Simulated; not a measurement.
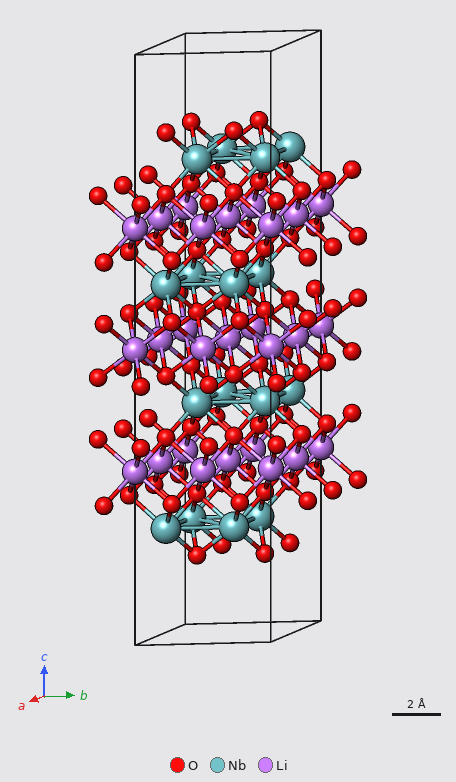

**Figure 1.** The input geometry (ball-and-stick view of the 2 × 2 repeat of the cell, with the vacuum cut short, seen slightly off an axis; bonded neighbours outside the cell are drawn too). An atom can appear more than once, as a periodic image.

Run report: Li$_{3}$Nb$_{4}$O$_{8}$, single-point calculation

System: Li$_{3}$Nb$_{4}$O$_{8}$ (slab, 15 atoms in the cell).
Method: DFT PBEsol, scalar-relativistic, plane waves, PAW, no spin polarisation.

The structure derives from an entry of the Crystallography Open Database. It belongs to a series of runs on one base structure; here: (0 0 1) slab cut from the bulk.

## Log
```
Engine: dft, x86_64-unknown-linux-gnu
Pseudopotentials: kind: paw
Pseudopotential: O, paw, valence charge 6, recommended cutoff 420 eV (normal), O.paw
Pseudopotential: Nb, paw, valence charge 13, recommended cutoff 420 eV (normal), Nb.paw
Pseudopotential: Li, paw, valence charge 3, recommended cutoff 420 eV (normal), Li.paw
Functional definition: PBEsol
  exchange = pbesol_x
  correlation = pbesol_c
Crystal: 15 atoms, lattice volume = 240.648 Å³
Basis set: ecut = 420 eV, 4707 PW (Γ), exchange–correlation on 40×40×450 points (8 copies of the dense FFT grid, shifted against one another)
Bands: 70, of which v1, the nominal top of the filled ones, is band 55 counted from 1 (54 counted from 0)
Symmetry: 6 space group operations
k-points: 12 of 81 (time reversal used)
Non-local potential: O, projectors of the file, l = 0: 2, l = 1: 2, l = 2: 1
Non-local potential: Nb, projectors of the file, l = 0: 3, l = 1: 2, l = 2: 2, l = 3: 1
Non-local potential: Li, projectors of the file, l = 0: 3, l = 1: 2, l = 2: 1
PAW form: soft (Blöchl's): semilocal exchange-correlation on the pseudo side does not see the compensation charge
PAW frozen core: O, regenerated for the run's functional, and the local potential with it (the file was generated under x = pbe(κ = 0.804, μ = 0.2195149727645171), c = pbe(β = 0.06672455060314922))
PAW frozen core: Nb, regenerated for the run's functional, and the local potential with it (the file was generated under x = pbe(κ = 0.804, μ = 0.2195149727645171), c = pbe(β = 0.06672455060314922))
PAW one-centre angular grid: O, 110 points (default); XC on 64 Gauss nodes
PAW one-centre angular grid: Nb, 590 points (default); XC on 64 Gauss nodes
PAW one-centre angular grid: Li, 110 points (default); XC on 64 Gauss nodes
Initial density: superposition of atomic densities (neutral atoms: chi_scale 0, normalization atom), corrected by the library's trained network
Initial wavefunctions: pseudopotential atomic-orbital guess
Functional: x = pbesol(κ = 0.804, μ = 0.12345679012345678), c = pbesol(β = 0.046)
SCF iter   1: F=—  HF=-23093.675933 eV  |F-HF|=—  |Δ(HF+E_count)|=         —  Δρ=2.17e-2  dr2=1.95e0  ethr=1.77e-3  p=0.000 e·Å  D=1.62e-13 V/Å  ΔV_dip=-0.00 eV  dr2_dipole=1.26e-8  V_vac-E_F(+/−)=8.10/8.10 eV  ⟨swp⟩=9.0  Hψ=4443  notcnv=0  defer=2
efield: sawtooth ramp at fractional position 0.9800 (placed from the atoms, in the widest stretch of the axis that holds none; the zero of the levels goes with the place), width 0.0400; the density the first Hamiltonian is built on has a dipole p = 0.000 e·Å; the dipole correction subtracts the counter field D = 1.62e-13 V/Å, which shifts the + side's vacuum level by -0.00 eV against the − side's; the planar-averaged density in the ramp window peaks in size at 3.3e-5 e/Å³
preconditioner: auto → LDOS  [insulator: Δε(μ)=0.075 eV  Ē_g=11.157 eV  σ=0.050 eV  W_gap=0.58  n_scr=24 (ndim 8)  ℏωp=20.2 eV  f_vac=0.386  D(μ)=8.71/eV (n_scr^D=56)  ε∞_Penn≈4.3  β→1.0]
SCF iter   2: F=—  HF=-23094.428699 eV  |F-HF|=—  |Δ(HF+E_count)|=   7.53e-1  Δρ=3.57e-2  dr2=1.69e1  ethr=1.77e-3  p=0.000 e·Å  D=2.31e-6 V/Å  ΔV_dip=-0.00 eV  dr2_dipole=4.91e-5  V_vac-E_F(+/−)=7.88/7.88 eV  ⟨swp⟩=2.9  Hψ=1504  notcnv=0  defer=109  recentre
SCF iter   3: F=—  HF=-23093.496174 eV  |F-HF|=—  |Δ(HF+E_count)|=   9.33e-1  Δρ=1.09e-2  dr2=3.39e-1  ethr=1.77e-3  p=0.000 e·Å  D=8.85e-5 V/Å  ΔV_dip=-0.00 eV  dr2_dipole=5.55e-3  V_vac-E_F(+/−)=7.65/7.66 eV  ⟨swp⟩=3.0  Hψ=1478  notcnv=0  defer=76
SCF iter   4: F=—  HF=-23093.457779 eV  |F-HF|=—  |Δ(HF+E_count)|=   3.84e-2  Δρ=3.93e-3  dr2=1.56e-1  ethr=3.11e-4  p=0.000 e·Å  D=2.34e-5 V/Å  ΔV_dip=-0.00 eV  dr2_dipole=1.78e-3  V_vac-E_F(+/−)=7.78/7.78 eV  ⟨swp⟩=2.8  Hψ=1419  notcnv=0  defer=122
SCF iter   5: F=—  HF=-23093.443263 eV  |F-HF|=—  |Δ(HF+E_count)|=   1.45e-2  Δρ=2.88e-3  dr2=7.18e-2  ethr=1.43e-4  p=0.000 e·Å  D=1.43e-5 V/Å  ΔV_dip=-0.00 eV  dr2_dipole=9.94e-4  V_vac-E_F(+/−)=7.82/7.82 eV  ⟨swp⟩=2.2  Hψ=1007  notcnv=0  defer=122
SCF iter   6: F=—  HF=-23093.437617 eV  |F-HF|=—  |Δ(HF+E_count)|=   5.65e-3  Δρ=1.94e-3  dr2=6.63e-2  ethr=6.59e-5  p=0.000 e·Å  D=1.13e-6 V/Å  ΔV_dip=-0.00 eV  dr2_dipole=4.20e-4  V_vac-E_F(+/−)=7.85/7.85 eV  ⟨swp⟩=1.8  Hψ=1070  notcnv=0  defer=118
SCF iter   7: F=—  HF=-23093.430210 eV  |F-HF|=—  |Δ(HF+E_count)|=   7.41e-3  Δρ=8.00e-4  dr2=1.82e-3  ethr=6.08e-5  p=-0.000 e·Å  D=-5.70e-6 V/Å  ΔV_dip=0.00 eV  dr2_dipole=5.47e-5  V_vac-E_F(+/−)=7.88/7.88 eV  ⟨swp⟩=2.1  Hψ=933  notcnv=0  defer=118
SCF iter   8: F=—  HF=-23093.430910 eV  |F-HF|=—  |Δ(HF+E_count)|=   7.01e-4  Δρ=4.94e-4  dr2=4.98e-4  ethr=1.67e-6  p=-0.000 e·Å  D=-7.79e-6 V/Å  ΔV_dip=0.00 eV  dr2_dipole=3.01e-6  V_vac-E_F(+/−)=7.88/7.88 eV  ⟨swp⟩=2.5  Hψ=1580  notcnv=0  defer=116
SCF iter   9: F=—  HF=-23093.430865 eV  |F-HF|=—  |Δ(HF+E_count)|=   4.49e-5  Δρ=2.23e-4  dr2=7.18e-5  ethr=4.56e-7  p=-0.000 e·Å  D=-5.59e-6 V/Å  ΔV_dip=0.00 eV  dr2_dipole=9.16e-7  V_vac-E_F(+/−)=7.88/7.88 eV  ⟨swp⟩=2.8  Hψ=1184  notcnv=0  defer=116
SCF iter  10: F=—  HF=-23093.430823 eV  |F-HF|=—  |Δ(HF+E_count)|=   4.19e-5  Δρ=1.71e-4  dr2=7.98e-5  ethr=6.58e-8  p=-0.000 e·Å  D=-3.43e-6 V/Å  ΔV_dip=0.00 eV  dr2_dipole=2.57e-6  V_vac-E_F(+/−)=7.89/7.89 eV  ⟨swp⟩=2.2  Hψ=1276  notcnv=0  defer=116
SCF iter  11: F=—  HF=-23093.430818 eV  |F-HF|=—  |Δ(HF+E_count)|=   5.79e-6  Δρ=8.03e-5  dr2=1.40e-5  ethr=6.58e-8  p=-0.000 e·Å  D=-2.39e-6 V/Å  ΔV_dip=0.00 eV  dr2_dipole=5.26e-7  V_vac-E_F(+/−)=7.89/7.89 eV  ⟨swp⟩=2.8  Hψ=1227  notcnv=0  defer=116
SCF iter  12: F=—  HF=-23093.430823 eV  |F-HF|=—  |Δ(HF+E_count)|=   5.88e-6  Δρ=3.27e-5  dr2=2.40e-6  ethr=1.28e-8  p=-0.000 e·Å  D=-1.31e-6 V/Å  ΔV_dip=0.00 eV  dr2_dipole=3.19e-7  V_vac-E_F(+/−)=7.89/7.89 eV  ⟨swp⟩=2.4  Hψ=1087  notcnv=0  defer=116
SCF iter  13: F=—  HF=-23093.430825 eV  |F-HF|=—  |Δ(HF+E_count)|=   1.69e-6  Δρ=2.05e-5  dr2=1.16e-6  ethr=2.20e-9  p=-0.000 e·Å  D=-7.14e-7 V/Å  ΔV_dip=0.00 eV  dr2_dipole=7.11e-8  V_vac-E_F(+/−)=7.89/7.89 eV  ⟨swp⟩=2.7  Hψ=1279  notcnv=0  defer=116
SCF iter  14: F=-23093.430826 eV  HF=-23093.430826 eV  |F-HF|=6.20e-7  |Δ(HF+E_count)|=   5.14e-7  Δρ=8.32e-6  dr2=9.30e-8  ethr=9.17e-11  p=-0.000 e·Å  D=-5.40e-7 V/Å  ΔV_dip=0.00 eV  dr2_dipole=2.83e-10  V_vac-E_F(+/−)=7.89/7.89 eV  ⟨swp⟩=13.4  Hψ=4995  notcnv=0
SCF 1 converged in 14 iterations: F = -23093.430826 eV  dr2 = 9.30e-8
  greatest PAW one-centre occupation: 1.000 electrons in one spin orbital (limit 2), on the Li atom at site 11 (counted from 0), in its partial waves of l = 0
```

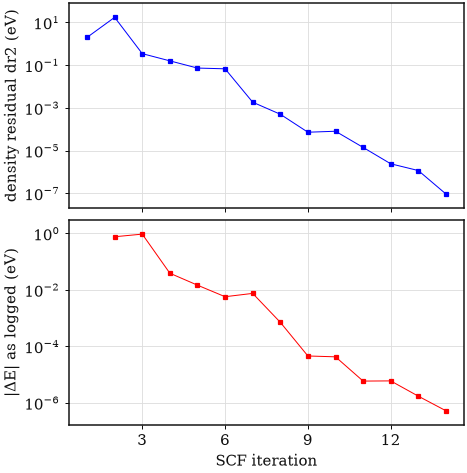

**Figure 2.** Convergence of the self-consistent field: density residual dr2 and size of the energy change against the SCF iteration. The residual comes down, with one marked jump up, by a factor of about 9, at step 2.

```
SCF converged after 14 iterations
Free energy (F): -23093.430826 eV
Harris-Foulkes:  -23093.430826 eV  (|F-HF|=6.20e-7)
Internal energy: -23093.419748 eV  (E = F + TS)
E sigma→0 (E₀):  -23093.425287 eV
Entropy (-TS):   -0.011079 eV (-0.739 meV/atom)
Fermi energy:    4.785635 eV
Dipole field:    D = -0.000021 V/Å  (p = -0.000028 e·Å, saw-weighted, corrected)
Work function:   Φ+ = 7.8899 eV   Φ− = 7.8893 eV
Levels:          The Fermi level and band energies are counted from a zero that moves with the ramp; work functions are not
--- Per-component energies (eV) ---
  E_band       = -1484.658521
  E_kinetic    = 3052.806416
  E_local      = -136183.234299  (includes V_loc(G=0)·N_el)
  E_nonlocal   = 763.322038
  E_hartree    = 66640.339200
  E_xc         = -1319.205666
  E_vxc        = -1648.172163  (∫ρ·V_xc dr)
  E_paw        = -13344.373627  (= ΣΔE_a)
  E_vpaw       = -750.085836  (= ΣTr[D̂ρ^β])
  E_aug_tail   = 0.019611  (compensation charges beyond the density's cutoff)
  E_efield     = 0.000000  (sawtooth field / dipole correction)
  E_vefield    = 0.000000  (∫n·V_field dr)
  E_ewald      = 57295.869441
  E_core_change = 1.037139  (= ΣΔE_core)
  E_smearing   = -0.011079  (= −TS)
  E_closure    = -0.000000  (closes the sum)
  Σ components = -23093.430826   (vs F -23093.430826, Δ=0.00e0)
--- Forces (eV/Å), atoms counted from 1 ---
  atom   1  O      0.00000000     0.00000000     3.23218227
  atom   2  Nb    -0.00000000    -0.00000000    -3.24159621
  atom   3  O     -0.00000000    -0.00000000     0.06524622
  atom   4  Li    -0.00000000    -0.00000000    -0.13047494
  atom   5  O      0.00000000     0.00000000     0.15580620
  atom   6  Nb     0.00000000     0.00000000    -0.05798034
  atom   7  O      0.00000000     0.00000000    -0.02139314
  atom   8  Li     0.00000000     0.00000000     0.00000322
  atom   9  O     -0.00000000    -0.00000000     0.02146424
  atom  10  Nb    -0.00000000     0.00000000     0.05794899
  atom  11  O     -0.00000000    -0.00000000    -0.15584336
  atom  12  Li     0.00000000     0.00000000     0.13050754
  atom  13  O      0.00000000     0.00000000    -0.06527227
  atom  14  Nb     0.00000000     0.00000000     3.24161334
  atom  15  O     -0.00000000    -0.00000000    -3.23218836
  max |Σ_I F_I| component: 2.34e-5 eV/Å
--- Stress (GPa, compression-positive) ---
        0.524000       0.000000      -0.000000
        0.000000       0.524000      -0.000000
       -0.000000      -0.000000      -5.801933
  P = ⅓ Tr σ = -1.5846 GPa (-15.846 kbar)
--- Band table (eV; the first three rows and the last of 12) ---
  k-point 0: bands = ["-50.7566", "-50.7565", "-50.2235", "-50.2235", "-40.2673", "-40.0427", "-40.0426", "-27.2184", "-27.2179", "-26.5924", "-26.5924", "-26.2149", "-26.2149", "-26.2148", "-26.2148", "-25.6774", "-25.6774", "-25.6774", "-25.6774", "-15.5071", "-15.4093", "-14.6609", "-14.6552", "-14.1914", "-14.0764", "-12.5001", "-12.5001", "-3.0761", "-2.6578", "-1.7931", "-1.6838", "-0.2691", "-0.2691", "-0.2471", "-0.2471", "0.0499", "0.3925", "0.3925", "0.3952", "0.3952", "0.4786", "0.4786", "0.5169", "0.5169", "0.7868", "2.0148", "2.0148", "2.0149", "2.0149", "2.0152", "2.0620", "4.6516", "4.8659", "5.7402", "5.7408", "6.6403", "6.6403", "6.6849", "6.6849", "7.5277", "7.5277", "7.5277", "7.5277", "7.9400", "7.9474", "7.9474", "7.9545", "7.9978", "7.9978", "8.8282"]
  k-point 1: bands = ["-50.7328", "-50.7327", "-50.1999", "-50.1999", "-40.2638", "-40.0391", "-40.0391", "-27.1717", "-27.1711", "-26.5478", "-26.5478", "-26.4049", "-26.4047", "-26.2518", "-26.2517", "-25.8636", "-25.8636", "-25.7139", "-25.7139", "-15.3544", "-15.2548", "-14.5540", "-14.5446", "-14.2265", "-14.1207", "-12.5098", "-12.5098", "-2.8853", "-2.4695", "-1.6440", "-1.4954", "-0.6694", "-0.6137", "-0.3576", "-0.1412", "-0.0962", "-0.0412", "0.0395", "0.0467", "0.2645", "0.3194", "0.4619", "0.4643", "0.7099", "0.9867", "1.4707", "1.5040", "1.9443", "1.9443", "2.3335", "2.3466", "4.4230", "4.4548", "5.4256", "5.4263", "6.7520", "6.7673", "6.8281", "6.8646", "7.6376", "7.6377", "7.6451", "7.6569", "7.7419", "7.7661", "8.1963", "8.2368", "8.5641", "8.5646", "8.6293"]
  k-point 2: bands = ["-50.6720", "-50.6719", "-50.1397", "-50.1397", "-40.2548", "-40.0302", "-40.0301", "-27.0510", "-27.0503", "-26.8620", "-26.8618", "-26.4343", "-26.4343", "-26.3442", "-26.3441", "-26.3113", "-26.3113", "-25.8054", "-25.8054", "-14.9876", "-14.8859", "-14.4087", "-14.3447", "-14.2406", "-14.2063", "-12.5137", "-12.5137", "-2.6245", "-2.2735", "-1.6200", "-1.4792", "-1.2777", "-1.0345", "-0.9227", "-0.7411", "-0.3609", "-0.3446", "-0.1959", "-0.1005", "0.1595", "0.2318", "0.4364", "0.4379", "0.6560", "0.8150", "0.9454", "1.0251", "1.9500", "1.9500", "2.3471", "2.3499", "3.7514", "3.8655", "4.7537", "4.7540", "7.0910", "7.2516", "7.2795", "7.3244", "7.5783", "7.6866", "8.0548", "8.0553", "8.1191", "8.1211", "8.5317", "8.5322", "8.7473", "8.7786", "9.6252"]
  k-point 11: bands = ["-50.5228", "-50.5227", "-49.9918", "-49.9918", "-40.2333", "-40.0086", "-40.0086", "-27.3728", "-27.3727", "-27.1060", "-27.1058", "-26.8124", "-26.8124", "-26.7467", "-26.7466", "-26.5613", "-26.5612", "-26.1429", "-26.1429", "-14.5959", "-14.5957", "-14.0566", "-14.0564", "-13.9848", "-13.9848", "-12.2831", "-12.2831", "-2.8413", "-2.8348", "-1.9537", "-1.9537", "-1.7566", "-1.7565", "-1.3250", "-1.3249", "-0.9039", "-0.8864", "-0.8369", "-0.8369", "-0.4671", "-0.4671", "-0.0055", "-0.0055", "0.3024", "0.3024", "0.7474", "0.7475", "1.8709", "1.8709", "1.9000", "1.9000", "4.3228", "4.3408", "4.9936", "4.9936", "7.0870", "7.0871", "7.8244", "7.8244", "9.0289", "9.0290", "9.1612", "9.1983", "9.1985", "9.2757", "9.7271", "9.7271", "10.1463", "10.1463", "10.1651"]
```

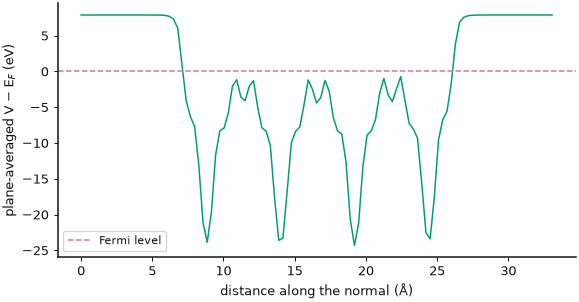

**Figure 3.** Plane average of the electrostatic potential energy of an electron across the cell, from the Fermi level. The vacuum level lies 7.89 eV above the Fermi level.

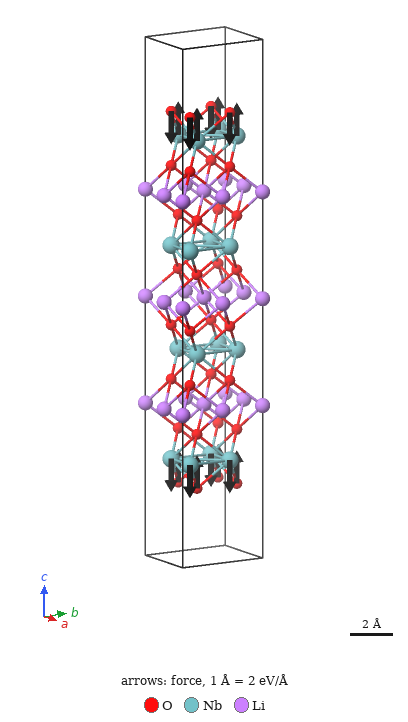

**Figure 4.** Forces on the atoms as black arrows (ball-and-stick view of the 2 × 2 repeat of the cell, with the vacuum cut short, seen slightly off an axis); the smallest are left out. The largest act on Nb2, Nb14 (3.24 eV/Å); O1, O15 (3.23 eV/Å). Atoms are counted from 1 in the order of the input and aren't labelled in the picture. The geometry is not a stationary point of this energy.

This output came from the following input.

## Input
```yaml
crystal:
  lattice:
    - [2.8921614515, 0.0, 0.0]
    - [-1.4460807258, 2.5046852889, 0.0]
    - [0.0, 0.0, 33.2205843961]
  atoms:
    - { symbol: O, position: [0.3333333333, 0.6666666667, 0.2257636383] }
    - { symbol: Nb, position: [0.6666666667, 0.3333333333, 0.2653743481] }
    - { symbol: O, position: [0.3333333333, 0.6666666667, 0.304985058] }
    - { symbol: Li, position: [0.0, 0.0, 0.3435828988] }
    - { symbol: O, position: [0.6666666667, 0.3333333333, 0.3821807395] }
    - { symbol: Nb, position: [0.3333333333, 0.6666666667, 0.4217914494] }
    - { symbol: O, position: [0.6666666667, 0.3333333333, 0.4614021592] }
    - { symbol: Li, position: [0.0, 0.0, 0.5] }
    - { symbol: O, position: [0.3333333333, 0.6666666667, 0.5385978408] }
    - { symbol: Nb, position: [0.6666666667, 0.3333333333, 0.5782085506] }
    - { symbol: O, position: [0.3333333333, 0.6666666667, 0.6178192605] }
    - { symbol: Li, position: [0.0, 0.0, 0.6564171012] }
    - { symbol: O, position: [0.6666666667, 0.3333333333, 0.695014942] }
    - { symbol: Nb, position: [0.3333333333, 0.6666666667, 0.7346256519] }
    - { symbol: O, position: [0.6666666667, 0.3333333333, 0.7742363617] }
basis:
  ecutwfc: 420
kpoints:
  mp_grid: { grid: [9, 9, 1] }
hamiltonian:
  xc: pbesol
scf:
  occupations: { method: gaussian, width: 0.05 }
output:
  forces: true
  stress: true
  eigenvalues: true
efield:
  axis: 3
  dipole_correction: true
  ramp_width: 0.04
```

Launched with:
```bash
dft run input.yaml --threads 2 --pin off --max-ram 5120MiB --backend cpu --events-out ev --progress --plain --runs-dir out
```

## Summary

| quantity | value |
| --- | --- |
| outcome | converged |
| electrons treated | 109 |
| free energy | −23093.4308 eV |
| work function, top face | 7.89 eV |
| work function, bottom face | 7.89 eV |
| Fermi energy | 4.786 eV |
| gap on the k-point mesh | none (metallic) |
| work function (upper face) | 7.89 eV |
| largest force (length of the vector) | 3.242 eV/Å |
| hardware | 2 threads of Intel Xeon @ 2.50GHz (Skylake/Cascade Lake), 32 GiB of memory available, shared host |
| wall time | 16 s (CPU time 31 s) |
| peak memory | 0.65 GiB |

## Notes

The cell holds an odd number of electrons but the run has no spin polarisation.
